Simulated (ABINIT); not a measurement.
# BiTe: geometry relaxation (part 1 of 3)

System: BiTe (R-3m, 2 atoms in the cell).
Method: Kohn-Sham DFT of a periodic cell, PBE, PseudoDojo NC SR PBE v0.4.1 standard, no spin polarisation (ABINIT 10.8.3).

The structure derives from a Materials Project entry.

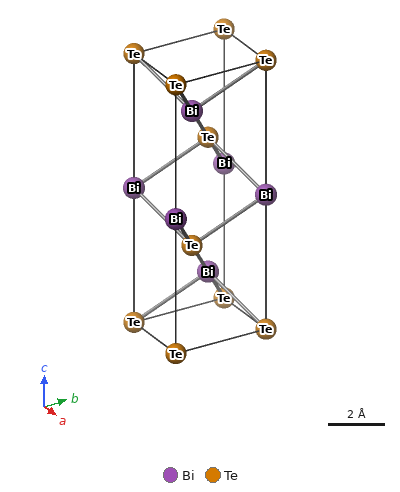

**Figure 1.** The structure as given in the input (ball-and-stick view of the cell 3 times as large as that of the calculation, set on its symmetry axes, seen at an oblique angle). An atom can appear more than once, as a periodic image.

### Input file
```
# Pseudopotentials
pp_dirpath "./"
pseudos "Bi.upf, Te.upf"

# Structure
acell 4.3394058558 4.3394058558 4.3394058558 Angstrom
rprim
     0.5583040290     0.3223369814     0.7644576388
    -0.5583040290     0.3223369814     0.7644576388
     0.0000000000    -0.6446739629     0.7644576388
ntypat 2
znucl 83 52
natom 2
typat 1 2
chkprim 0
chksymtnons 0
tolsym 1.0e-6
xred
            1/2            1/2            1/2
            0.0            0.0            0.0

# Plane-wave basis
ecut 40.0
ecutsm 0.5

# k points
kptopt 1
ngkpt 5 5 5
nshiftk 1
shiftk 0.0 0.0 0.0

# Exchange and correlation
ixc 11

# Bands and occupations
nband 20
occopt 3
tsmear 0.05 eV

# SCF cycle
nstep 80
tolvrs 1.0e-12

# Output
iomode 3
prteig 0
prtebands 0
prtwf 0
prtden 0

# Relaxation
ionmov 2
optcell 2
ntime 50
tolmxf 2.0e-5
dilatmx 1.08
```

Command:
```bash
mpirun --bind-to none -np 4 abinit run.abi > log 2>&1
```

### Log
```
.Version 10.8.3 of ABINIT
 Symmetries : space group R-3 m (#166); Bravais hR (rhombohedral)
================================================================================
 Values of the parameters that define the memory need of the present run
     intxc =       0    ionmov =       2      iscf =       7    lmnmax =       6
     lnmax =       6     mgfft =      54  mpssoang =       3    mqgrid =    3001
     natom =       2  nloc_mem =       1    nspden =       1   nspinor =       1
    nsppol =       1      nsym =      12    n1xccc =    2501    ntypat =       2
    occopt =       3   xclevel =       2
       mpw =        6946          nfft =      157464          nkpt =          19
================================================================================
================================================================================

--------------------------------------------------------------------------------
------------- Echo of variables that govern the present computation ------------
--------------------------------------------------------------------------------
 -outvars: echo values of preprocessed input variables --------
            acell      8.2002886166E+00  8.2002886166E+00  8.2002886166E+00 Bohr
              amu      2.08980370E+02  1.27600000E+02
          chkprim           0
      chksymtnons           0
          dilatmx      1.08000000E+00
             ecut      4.00000000E+01 Hartree
           ecutsm      5.00000000E-01 Hartree
           ionmov           2
              ixc          11
         kptrlatt        5    0    0      0    5    0      0    0    5
          kptrlen      4.10014431E+01
            natom           2
            nband          20
            ngfft          54      54      54
             nkpt          19
            nstep          80
             nsym          12
            ntime          50
           ntypat           2
           occopt           3
          optcell           2
           prtden           0
        prtebands           0
           prteig           0
            prtwf           0
            rprim      5.5830402900E-01  3.2233698140E-01  7.6445763880E-01
                      -5.5830402900E-01  3.2233698140E-01  7.6445763880E-01
                       0.0000000000E+00 -6.4467396290E-01  7.6445763880E-01
          spgroup         166
           tolmxf      2.00000000E-05
           tolsym      1.00000000E-06
           tolvrs      1.00000000E-12
           tsmear      1.83746611E-03 Hartree
            typat      1  2
           xangst      0.0000000000E+00 -2.1697027404E-10  4.9759379315E+00
                       0.0000000000E+00  0.0000000000E+00  0.0000000000E+00
            xcart      0.0000000000E+00 -4.1001439541E-10  9.4031599100E+00
                       0.0000000000E+00  0.0000000000E+00  0.0000000000E+00
             xred      5.0000000000E-01  5.0000000000E-01  5.0000000000E-01
                       0.0000000000E+00  0.0000000000E+00  0.0000000000E+00
            znucl       83.00000   52.00000

================================================================================

 chkinp: Checking input parameters for consistency.

================================================================================
== DATASET  1 ==================================================================

--- !DatasetInfo
iteration_state: {dtset: 1, }
dimensions: {natom: 2, nkpt: 19, mband: 20, nsppol: 1, nspinor: 1, nspden: 1, mpw: 6946, }
cutoff_energies: {ecut:  40.0, pawecutdg:  -1.0, }
electrons: {nelect:   3.10000000E+01, charge:   0.00000000E+00, occopt:   3.00000000E+00, tsmear:   1.83746611E-03, }
meta: {optdriver: 0, ionmov: 2, optcell: 2, iscf: 7, paral_kgb: 0, }
...

 Exchange-correlation functional for the present dataset will be:
  GGA: Perdew-Burke-Ernzerhof functional - ixc=11
  J.P.Perdew, K.Burke, M.Ernzerhof, PRL 77, 3865 (1996)

 Real(R)+Recip(G) space primitive vectors, cartesian coordinates (Bohr,Bohr^-1):
 R(1)=  4.5782542  2.6432563  6.2687733  G(1)=  0.1092119  0.0630535  0.0531736
 R(2)= -4.5782542  2.6432563  6.2687733  G(2)= -0.1092119  0.0630535  0.0531736
 R(3)=  0.0000000 -5.2865126  6.2687733  G(3)=  0.0000000 -0.1261071  0.0531736
 Unit cell volume ucvol=  4.5516932E+02 bohr^3
 Angles (23,13,12)=  6.78771820E+01  6.78771820E+01  6.78771820E+01 degrees

 getcut: wavevector=  0.0000  0.0000  0.0000  ngfft=  54  54  54
         ecut(hartree)=     46.656   => boxcut(ratio)=   2.14171

--- Pseudopotential description ------------------------------------------------
- pspini: atom type   1  psp file is ./Bi.upf
  83.00000  15.00000  171031                  znucl, zion, pspdat
12 -101130 2 -1 1490                          pspcod,pspxc,lmax,lloc,mmax
     nproj     2     2     2

- pspini: atom type   2  psp file is ./Te.upf
  52.00000  16.00000  171031                  znucl, zion, pspdat
12 -101130 2 -1 1294                          pspcod,pspxc,lmax,lloc,mmax
     nproj     2     2     2

   2.47306066E+03                                ecore*ucvol(ha*bohr**3)
--------------------------------------------------------------------------------

================================================================================

=== [ionmov= 2] Broyden-Fletcher-Goldfarb-Shanno method (forces)
================================================================================

--- Iteration: ( 1/50) Internal Cycle: (1/1)
--------------------------------------------------------------------------------

---SELF-CONSISTENT-FIELD CONVERGENCE--------------------------------------------

--- !BeginCycle
iteration_state: {dtset: 1, itime: 1, icycle: 1, }
solver: {iscf: 7, nstep: 80, nline: 4, wfoptalg: 0, }
tolerances: {tolvrs: 1.00E-12, }
...

     iter   Etot(hartree)      deltaE(h)  residm     vres2
 ETOT  1  -186.79334511423    -1.868E+02 4.815E-01 6.009E+01
 ETOT  2  -186.91319503283    -1.198E-01 1.528E-03 2.170E+01
 ETOT  3  -186.91516792930    -1.973E-03 7.736E-04 1.308E+00
 ETOT  4  -186.91529022050    -1.223E-04 2.286E-04 2.801E-02
 ETOT  5  -186.91529274801    -2.528E-06 2.317E-04 1.257E-02
 ETOT  6  -186.91529422519    -1.477E-06 5.956E-05 5.586E-05
 ETOT  7  -186.91529423023    -5.044E-09 6.288E-05 1.480E-06
 ETOT  8  -186.91529423040    -1.698E-10 1.474E-05 3.335E-08
 ETOT  9  -186.91529423040     2.302E-12 1.586E-05 1.353E-09
 ETOT 10  -186.91529423040    -2.103E-12 5.960E-06 2.324E-11
 ETOT 11  -186.91529423040     5.400E-13 9.332E-06 7.650E-13

 At SCF step   11       vres2   =  7.65E-13 < tolvrs=  1.00E-12 =>converged.

 Cartesian components of stress tensor (hartree/bohr^3)
  sigma(1 1)=  1.39853617E-06  sigma(3 2)=  5.20552968E-13
  sigma(2 2)=  1.39853613E-06  sigma(3 1)=  0.00000000E+00
  sigma(3 3)= -1.05211910E-06  sigma(2 1)=  0.00000000E+00

--- !ResultsGS
iteration_state: {dtset: 1, itime: 1, icycle: 1, }
comment   : Summary of ground state results
lattice_vectors:
- [  4.5782542,   2.6432563,   6.2687733, ]
- [ -4.5782542,   2.6432563,   6.2687733, ]
- [  0.0000000,  -5.2865126,   6.2687733, ]
lattice_lengths: [   8.20029,    8.20029,    8.20029, ]
lattice_angles: [ 67.877,  67.877,  67.877, ] # degrees, (23, 13, 12)
lattice_volume:   4.5516932E+02
convergence: {deltae:  5.400E-13, res2:  7.650E-13, residm:  9.332E-06, diffor: null, }
etotal    :  -1.86915294E+02
entropy   :   0.00000000E+00
fermie    :   1.92284383E-01
cartesian_stress_tensor: # hartree/bohr^3
- [  1.39853617E-06,   0.00000000E+00,   0.00000000E+00, ]
- [  0.00000000E+00,   1.39853613E-06,   5.20552968E-13, ]
- [  0.00000000E+00,   5.20552968E-13,  -1.05211910E-06, ]
pressure_GPa:  -1.7113E-02
xred      :
- [  5.0000E-01,   5.0000E-01,   5.0000E-01, Bi]
- [  0.0000E+00,   0.0000E+00,   0.0000E+00, Te]
cartesian_forces: # hartree/bohr
- [ -0.00000000E+00,  -0.00000000E+00,  -0.00000000E+00, ]
- [ -0.00000000E+00,  -0.00000000E+00,  -0.00000000E+00, ]
force_length_stats: {min:   0.00000000E+00, max:   0.00000000E+00, mean:   0.00000000E+00, }
...

 Integrated electronic density in atomic spheres:
 ------------------------------------------------
 Atom  Sphere_radius  Integrated_density
    1        2.00000         10.70621903
    2        2.00000         11.91851373

---OUTPUT-----------------------------------------------------------------------

 Cartesian coordinates (xcart) [bohr]
  0.00000000000000E+00 -4.10014395407079E-10  9.40315991001261E+00
  0.00000000000000E+00  0.00000000000000E+00  0.00000000000000E+00
 Reduced coordinates (xred)
  5.00000000000000E-01  5.00000000000000E-01  5.00000000000000E-01
  0.00000000000000E+00  0.00000000000000E+00  0.00000000000000E+00
 Cartesian forces (fcart) [Ha/bohr]; max,rms= 0.00000E+00 0.00000E+00 (free atoms)
 -0.00000000000000E+00 -0.00000000000000E+00 -0.00000000000000E+00
 -0.00000000000000E+00 -0.00000000000000E+00 -0.00000000000000E+00
 Gradient of E wrt nuclear positions in reduced coordinates (gred)
  0.00000000000000E+00 -0.00000000000000E+00 -0.00000000000000E+00
  0.00000000000000E+00 -0.00000000000000E+00 -0.00000000000000E+00
 Scale of Primitive Cell (acell) [bohr]
  8.20028861662248E+00  8.20028861662248E+00  8.20028861662248E+00
 Real space primitive translations (rprimd) [bohr]
  4.57825417362317E+00  2.64325627929087E+00  6.26877327334174E+00
 -4.57825417362317E+00  2.64325627929087E+00  6.26877327334174E+00
  0.00000000000000E+00 -5.28651255940177E+00  6.26877327334174E+00
 Unitary Cell Volume (ucvol) [Bohr^3]=  4.55169324522148E+02
 Angles (23,13,12)= [degrees]
  6.78771820153892E+01  6.78771820153892E+01  6.78771820165566E+01
 Lengths [Bohr]
  8.20028861619347E+00  8.20028861619347E+00  8.20028861646201E+00
 Stress tensor in cartesian coordinates (strten) [Ha/bohr^3]
  1.39853617263895E-06  0.00000000000000E+00  0.00000000000000E+00
  0.00000000000000E+00  1.39853613333359E-06  5.20552967749469E-13
  0.00000000000000E+00  5.20552967749469E-13 -1.05211909800194E-06
 Total energy (etotal) [Ha]= -1.86915294230399E+02

--- Iteration: ( 2/50) Internal Cycle: (1/1)
--------------------------------------------------------------------------------

---SELF-CONSISTENT-FIELD CONVERGENCE--------------------------------------------

--- !BeginCycle
iteration_state: {dtset: 1, itime: 2, icycle: 1, }
solver: {iscf: 7, nstep: 80, nline: 4, wfoptalg: 0, }
tolerances: {tolvrs: 1.00E-12, }
...

     iter   Etot(hartree)      deltaE(h)  residm     vres2
 ETOT  1  -186.91529421519    -1.869E+02 1.876E-03 1.054E-03
 ETOT  2  -186.91529428937    -7.418E-08 3.357E-04 1.117E-04
 ETOT  3  -186.91529429627    -6.908E-09 5.720E-05 8.304E-06
 ETOT  4  -186.91529429672    -4.482E-10 6.724E-05 4.706E-07
 ETOT  5  -186.91529429674    -1.447E-11 4.992E-05 1.402E-08
 ETOT  6  -186.91529429674    -1.307E-12 5.733E-05 4.166E-10
 ETOT  7  -186.91529429674    -7.674E-13 4.227E-05 9.247E-12
 ETOT  8  -186.91529429674     2.530E-12 4.743E-05 1.460E-13

 At SCF step    8       vres2   =  1.46E-13 < tolvrs=  1.00E-12 =>converged.

 Cartesian components of stress tensor (hartree/bohr^3)
  sigma(1 1)=  1.26543239E-06  sigma(3 2)=  5.20602226E-13
  sigma(2 2)=  1.26543235E-06  sigma(3 1)=  0.00000000E+00
  sigma(3 3)= -1.12465787E-06  sigma(2 1)=  0.00000000E+00

--- !ResultsGS
iteration_state: {dtset: 1, itime: 2, icycle: 1, }
comment   : Summary of ground state results
lattice_vectors:
- [  4.5780621,   2.6431454,   6.2689711, ]
- [ -4.5780621,   2.6431454,   6.2689711, ]
- [  0.0000000,  -5.2862908,   6.2689711, ]
lattice_lengths: [   8.20030,    8.20030,    8.20030, ]
lattice_angles: [ 67.874,  67.874,  67.874, ] # degrees, (23, 13, 12)
lattice_volume:   4.5514550E+02
convergence: {deltae:  2.530E-12, res2:  1.460E-13, residm:  4.743E-05, diffor: null, }
etotal    :  -1.86915294E+02
entropy   :   0.00000000E+00
fermie    :   1.92306256E-01
cartesian_stress_tensor: # hartree/bohr^3
- [  1.26543239E-06,   0.00000000E+00,   0.00000000E+00, ]
- [  0.00000000E+00,   1.26543235E-06,   5.20602226E-13, ]
- [  0.00000000E+00,   5.20602226E-13,  -1.12465787E-06, ]
pressure_GPa:  -1.3791E-02
xred      :
- [  5.0000E-01,   5.0000E-01,   5.0000E-01, Bi]
- [  0.0000E+00,   0.0000E+00,   0.0000E+00, Te]
cartesian_forces: # hartree/bohr
- [ -0.00000000E+00,  -0.00000000E+00,  -0.00000000E+00, ]
- [ -0.00000000E+00,  -0.00000000E+00,  -0.00000000E+00, ]
force_length_stats: {min:   0.00000000E+00, max:   0.00000000E+00, mean:   0.00000000E+00, }
...

 Integrated electronic density in atomic spheres:
 ------------------------------------------------
 Atom  Sphere_radius  Integrated_density
    1        2.00000         10.70609240
    2        2.00000         11.91839501

---OUTPUT-----------------------------------------------------------------------

 Cartesian coordinates (xcart) [bohr]
  4.44089209850063E-16 -4.10027274006477E-10  9.40345670733629E+00
  0.00000000000000E+00  0.00000000000000E+00  0.00000000000000E+00
 Reduced coordinates (xred)
  5.00000000000000E-01  5.00000000000000E-01  5.00000000000000E-01
  0.00000000000000E+00  0.00000000000000E+00  0.00000000000000E+00
 Cartesian forces (fcart) [Ha/bohr]; max,rms= 0.00000E+00 0.00000E+00 (free atoms)
 -0.00000000000000E+00 -0.00000000000000E+00 -0.00000000000000E+00
 -0.00000000000000E+00 -0.00000000000000E+00 -0.00000000000000E+00
 Gradient of E wrt nuclear positions in reduced coordinates (gred)
  0.00000000000000E+00 -0.00000000000000E+00 -0.00000000000000E+00
  0.00000000000000E+00 -0.00000000000000E+00 -0.00000000000000E+00
 Scale of Primitive Cell (acell) [bohr]
  8.20029689132997E+00  8.20029689132997E+00  8.20029689159850E+00
 Real space primitive translations (rprimd) [bohr]
  4.57806208800378E+00  2.64314537860681E+00  6.26897113822420E+00
 -4.57806208800378E+00  2.64314537860681E+00  6.26897113822419E+00
  0.00000000000000E+00 -5.28629075803367E+00  6.26897113822419E+00
 Unitary Cell Volume (ucvol) [Bohr^3]=  4.55145496642677E+02
 Angles (23,13,12)= [degrees]
  6.78738688137254E+01  6.78738688137254E+01  6.78738688148927E+01
 Lengths [Bohr]
  8.20029689132997E+00  8.20029689132997E+00  8.20029689159851E+00
 Stress tensor in cartesian coordinates (strten) [Ha/bohr^3]
  1.26543238809611E-06  0.00000000000000E+00  0.00000000000000E+00
  0.00000000000000E+00  1.26543234877860E-06  5.20602225844556E-13
  0.00000000000000E+00  5.20602225844556E-13 -1.12465786749824E-06
 Total energy (etotal) [Ha]= -1.86915294296737E+02

 Difference of energy with previous step (new-old):
           Absolute (Ha)=-6.63385E-08
           Relative     =-3.54912E-10

--- Iteration: ( 3/50) Internal Cycle: (1/1)
--------------------------------------------------------------------------------

---SELF-CONSISTENT-FIELD CONVERGENCE--------------------------------------------

--- !BeginCycle
iteration_state: {dtset: 1, itime: 3, icycle: 1, }
solver: {iscf: 7, nstep: 80, nline: 4, wfoptalg: 0, }
tolerances: {tolvrs: 1.00E-12, }
...
```

Cost: the PBE cell relaxation behind this (2 atoms in its input) took 3.1 min of wall time on 4 MPI ranks of Arm Neoverse V2. The host was shared, so the time is rough.
